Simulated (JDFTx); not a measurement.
## Run report: NbC, single-point calculation at one volume of an equation of state

NbC (Fm-3m, 2 atoms in the cell), computed with Kohn-Sham DFT of a periodic cell, PBEsol, PseudoDojo-SR-PBEsol-0.4.1-standard, no spin polarisation (JDFTx 1.7.0 (patched build)).

The structure derives from an entry of the Crystallography Open Database. It belongs to a series of runs on one base structure; here: volume scaled by 0.96.

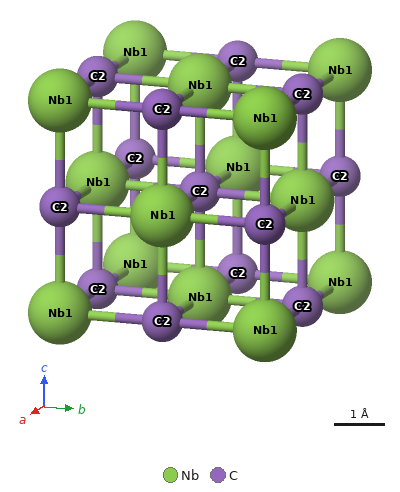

**Figure 1.** The structure (ball-and-stick view of the cell 4 times as large as that of the calculation, set on its symmetry axes, seen slightly off an axis; atoms are numbered from 1 in the order of the input).

## Key numbers

```csv
quantity,value
outcome,converged
space group (tolerance 0.01 Å),Fm-3m (225)
electrons treated,17
free energy,−1720.7685 eV
Fermi energy,19.675 eV
gap on the k-point mesh,none (metallic)
pressure,9.80 GPa
largest force (length of the vector),under 0.001 eV/Å
hardware,"1 thread of Arm Neoverse V1, 24 GiB of memory available, shared host"
wall time,56 s
peak memory,0.1 GiB
```

## Remarks

The cell is under a pressure of 9.8 GPa at this level, so it is not at its equilibrium volume.

## Input
```
include NbC.lattice
coords-type Lattice
include NbC.ionpos

ion-species pseudo/Nb.upf
ion-species pseudo/C.upf
elec-cutoff 41 328
elec-ex-corr gga-PBEsol
kpoint-folding 10 10 10
elec-smearing Fermi 0.0018374661
elec-n-bands 14
electronic-SCF nIterations 100 energyDiffThreshold 1e-09
electronic-minimize nIterations 30 energyDiffThreshold 1e-7
forces-output-coords Cartesian

dump-name run.$VAR
dump End Ecomponents EigStats BandEigs Kpoints Forces Stress ElecDensity Dtot KEdensity
```

## File NbC.lattice
```
lattice \
    0.0000000000     4.1656171711     4.1656171711 \
    4.1656171711     0.0000000000     4.1656171711 \
    4.1656171711     4.1656171711     0.0000000000
```

## File NbC.ionpos
```
ion Nb     0.0000000000     0.0000000000     0.0000000000 1
ion C      0.5000000000     0.5000000000     0.5000000000 1
```

Launch command:
```bash
jdftx -c 1 -i NbC.in -o NbC.out
```

## Log
```
*************** JDFTx 1.7.0 (patched build) ***************

Input parsed successfully to the following command list (including defaults):
[... the input with its defaults ...]

---------- Setting up symmetries ----------

Found 48 point-group symmetries of the bravais lattice
Found 48 space-group symmetries with basis
Applied RMS atom displacement 0 bohrs to make symmetries exact.

---------- Initializing the Grid ----------
R =
[            0      4.16562      4.16562  ]
[      4.16562            0      4.16562  ]
[      4.16562      4.16562            0  ]
unit cell volume = 144.567
G =
[  -0.754172   0.754172   0.754172  ]
[   0.754172  -0.754172   0.754172  ]
[   0.754172   0.754172  -0.754172  ]
Minimum fftbox size, Smin = [  52  52  52  ]
Chosen fftbox size, S = [  54  54  54  ]

---------- Initializing tighter grid for wavefunction operations ----------
R =
[            0      4.16562      4.16562  ]
[      4.16562            0      4.16562  ]
[      4.16562      4.16562            0  ]
unit cell volume = 144.567
G =
[  -0.754172   0.754172   0.754172  ]
[   0.754172  -0.754172   0.754172  ]
[   0.754172   0.754172  -0.754172  ]
Minimum fftbox size, Smin = [  36  36  36  ]
Chosen fftbox size, S = [  36  36  36  ]

---------- Exchange Correlation functional ----------
Initalized PBEsol GGA exchange.
Initalized PBEsol GGA correlation.

---------- Setting up pseudopotentials ----------
Width of ionic core gaussian charges (only for fluid interactions / plotting) set to 0

Reading pseudopotential file 'pseudo/Nb.upf':
  'Nb' pseudopotential, 'PBESOL' functional
  Generated using ONCVPSP code by D. R. Hamann
  13 valence electrons, 4 orbitals, 6 projectors, 1001 radial grid points, with lMax = 2
    4S    l: 0   occupation:  2.0   eigenvalue: -2.144371
    4P    l: 1   occupation:  6.0   eigenvalue: -1.267571
    4D    l: 2   occupation:  4.0   eigenvalue: -0.112300
    5S    l: 0   occupation:  1.0   eigenvalue: -0.147497
  Core radius for overlap checks: 1.37 bohrs.

Reading pseudopotential file 'pseudo/C.upf':
  'C' pseudopotential, 'PBESOL' functional
  Generated using ONCVPSP code by D. R. Hamann
  4 valence electrons, 2 orbitals, 4 projectors, 1001 radial grid points, with lMax = 1
    2S    l: 0   occupation:  2.0   eigenvalue: -0.501565
    2P    l: 1   occupation:  2.0   eigenvalue: -0.192331
  Core radius for overlap checks: 1.21 bohrs.

Initialized 2 species with 2 total atoms.

Folded 1 k-points by 10x10x10 to 1000 k-points.

---------- Setting up k-points, bands, fillings ----------
Reduced to 47 k-points under symmetry.
Computing the number of bands and number of electrons
Calculating initial fillings.
nElectrons:  17.000000   nBands: 14   nStates: 47

----- Setting up reduced wavefunction bases (one per k-point) -----
average nbasis = 1812.145 , ideal nbasis = 1812.750

---------- Setting up ewald sum ----------
Optimum gaussian width for ewald sums = 1.891951 bohr.
Real space sum over 1331 unit cells with max indices [  5  5  5  ]
Reciprocal space sum over 2197 terms with max indices [  6  6  6  ]

---------- Allocating electronic variables ----------
Initializing wave functions:  linear combination of atomic orbitals
Nb pseudo-atom occupations:   s ( 2 2 )  p ( 6 )  d ( 3 )
C pseudo-atom occupations:   s ( 2 )  p ( 2 )
	FillingsUpdate:  mu: +0.721819097  nElectrons: 17.000000
LCAOMinimize: Iter:   0  F: -63.1052300493820866  |grad|_K:  7.139e-03  alpha:  1.000e+00
	FillingsUpdate:  mu: +0.745033979  nElectrons: 17.000000
LCAOMinimize: Iter:   1  F: -63.1872089726702839  |grad|_K:  2.880e-04  alpha:  2.771e-01  linmin: -3.362e-01  cgtest:  7.228e-01
LCAOMinimize: Encountered beta<0, resetting CG.
[... 5 lines of inner loops ...]
LCAOMinimize: Iter:   4  F: -63.1875031510794898  |grad|_K:  8.471e-07  alpha:  3.860e-01  linmin: -8.583e-05  cgtest: -3.606e-01
	FillingsUpdate:  mu: +0.743451205  nElectrons: 17.000000
LCAOMinimize: Iter:   5  F: -63.1875031531042737  |grad|_K:  1.921e-07  alpha:  5.340e-01  linmin:  1.099e-03  cgtest:  7.809e-02
LCAOMinimize: Converged (|Delta F|<1.000000e-06 for 2 iters).

-------- Electronic minimization -----------
Will mix electronic density at each iteration.
	FillingsUpdate:  mu: +0.743451205  nElectrons: 17.000000
	FillingsUpdate:  mu: +0.727943574  nElectrons: 17.000000
SCF: Cycle:  0   F: -63.236139310611733   dF: -4.864e-02   |Residual|: 4.267e-02   |deigs|: 3.741e-02
	FillingsUpdate:  mu: +0.724919193  nElectrons: 17.000000
SCF: Cycle:  1   F: -63.236964729017885   dF: -8.254e-04   |Residual|: 2.093e-02   |deigs|: 7.939e-03
	FillingsUpdate:  mu: +0.723217038  nElectrons: 17.000000
SCF: Cycle:  2   F: -63.237064049488630   dF: -9.932e-05   |Residual|: 5.287e-03   |deigs|: 4.057e-03
	FillingsUpdate:  mu: +0.722856422  nElectrons: 17.000000
SCF: Cycle:  3   F: -63.237073943458512   dF: -9.894e-06   |Residual|: 1.538e-03   |deigs|: 5.300e-04
	FillingsUpdate:  mu: +0.723121688  nElectrons: 17.000000
SCF: Cycle:  4   F: -63.237074983880035   dF: -1.040e-06   |Residual|: 6.046e-04   |deigs|: 3.886e-04
	FillingsUpdate:  mu: +0.723045657  nElectrons: 17.000000
SCF: Cycle:  5   F: -63.237075220916424   dF: -2.370e-07   |Residual|: 1.198e-04   |deigs|: 1.180e-04
	FillingsUpdate:  mu: +0.723020190  nElectrons: 17.000000
SCF: Cycle:  6   F: -63.237075231096085   dF: -1.018e-08   |Residual|: 1.290e-04   |deigs|: 5.413e-05
	FillingsUpdate:  mu: +0.723037282  nElectrons: 17.000000
SCF: Cycle:  7   F: -63.237075242269711   dF: -1.117e-08   |Residual|: 1.314e-05   |deigs|: 4.593e-05
	FillingsUpdate:  mu: +0.723036234  nElectrons: 17.000000
SCF: Cycle:  8   F: -63.237075242817802   dF: -5.481e-10   |Residual|: 1.490e-05   |deigs|: 1.955e-05
	FillingsUpdate:  mu: +0.723038484  nElectrons: 17.000000
SCF: Cycle:  9   F: -63.237075243086608   dF: -2.688e-10   |Residual|: 4.504e-06   |deigs|: 1.616e-05
SCF: Converged (|Delta E|<1.000000e-09 for 2 iters).

Setting wave functions to eigenvectors of Hamiltonian

# Stress tensor in Cartesian coordinates [Eh/a0^3]:
[ -0.000333033            0            0  ]
[            0 -0.000333033            0  ]
[            0            0 -0.000333033  ]

# Ionic positions in lattice coordinates:
ion Nb   0.000000000000000   0.000000000000000   0.000000000000000 1
ion C   0.500000000000000   0.500000000000000   0.500000000000000 1

# Forces in Cartesian coordinates:
force Nb  -0.000000000000000  -0.000000000000000   0.000000000000000 1
force C  -0.000000000000000   0.000000000000000   0.000000000000000 1

# Energy components:
   Eewald =      -57.7064372601291140
       EH =        7.0880269378920815
     Eloc =      -32.3488807670337124
      Enl =        7.6193571714368113
      Exc =      -15.1713924465098184
 Exc_core =        5.0655540295021799
       KE =       22.2167969414347688
-------------------------------------
     Etot =      -63.2369753934067944
       TS =        0.0000998496798118
-------------------------------------
        F =      -63.2370752430866077

IonicMinimize: Iter:   0  F: -63.237075243086608  |grad|_K:        nan
IonicMinimize: None of the convergence criteria satisfied after 0 iterations.

#--- Lowdin population analysis ---
# oxidation-state Nb +0.656
# oxidation-state C -0.614

Dumping 'run.eigStats' ...
	eMin: -1.316310 at state 0 ( [ +0.000000 +0.000000 +0.000000 ] spin 0 )
	HOMO: +0.719293 at state 41 ( [ +0.100000 +0.400000 -0.400000 ] spin 0 )
	mu  : +0.723038
	LUMO: +0.728737 at state 21 ( [ +0.000000 +0.200000 -0.200000 ] spin 0 )
	eMax: +1.196693 at state 46 ( [ +0.200000 +0.500000 -0.300000 ] spin 0 )
	HOMO-LUMO gap: +0.009444
	Optical gap  : +0.022353 at state 0 ( [ +0.000000 +0.000000 +0.000000 ] spin 0 )
Done!
```

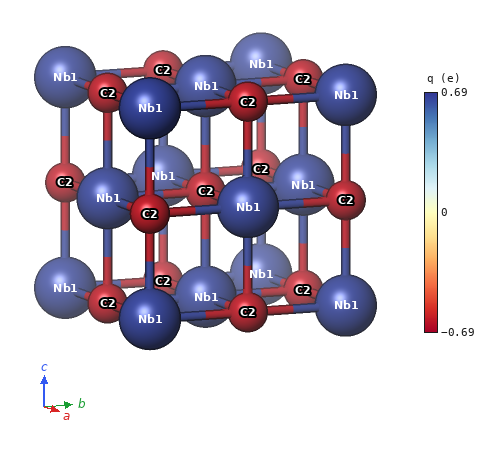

**Figure 2.** Löwdin charges, as the colour of each atom (ball-and-stick view of the cell 4 times as large as that of the calculation, set on its symmetry axes, seen slightly off an axis; atoms are numbered from 1 in the order of the input). By element: Nb +0.66 and C −0.61 e.
